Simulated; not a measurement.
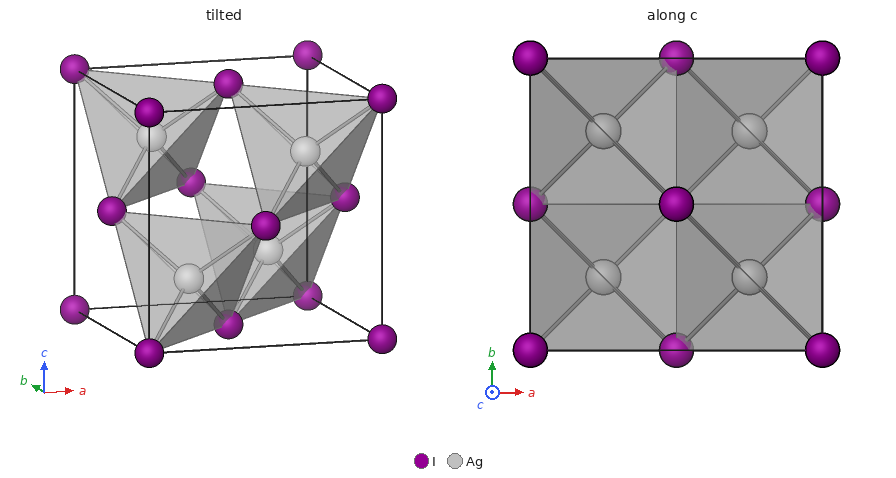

Structure drawing (polyhedral), viewed slightly off an axis and along the c axis. Atoms at the boundary of the drawn cell (a repeat of the simulation cell) (the box) are drawn once for each face, edge or corner they touch. Cell: a = 6.185 Å, b = 6.185 Å, c = 6.192 Å, α = 90.00°, β = 90.00°, γ = 90.00°.

Give a description of the structure.

The stoichiometry is AgI. Within 0.01 Å the space group is F-43m (No. 216), face-centred cubic: zinc blende (sphalerite type). The cell has 8 atoms, namely 4 Ag, 4 I. The polyhedra are AgI4 tetrahedra; they share corners. Each I atom has four Ag in a tetrahedral arrangement at about 2.7 Å around it. Ag is linked to four I in a tetrahedral arrangement at about 2.7 Å. The bonds build a three-dimensional framework.

It derives from a structure listed in the Materials Project. The cell was then strained or its atoms displaced on purpose. It was set up as input for a calculation with the program.

Cost: the PBEsol phonon run behind this was stopped at its time limit after 78 s of wall time on one thread (processor not recorded). The program was a development build.
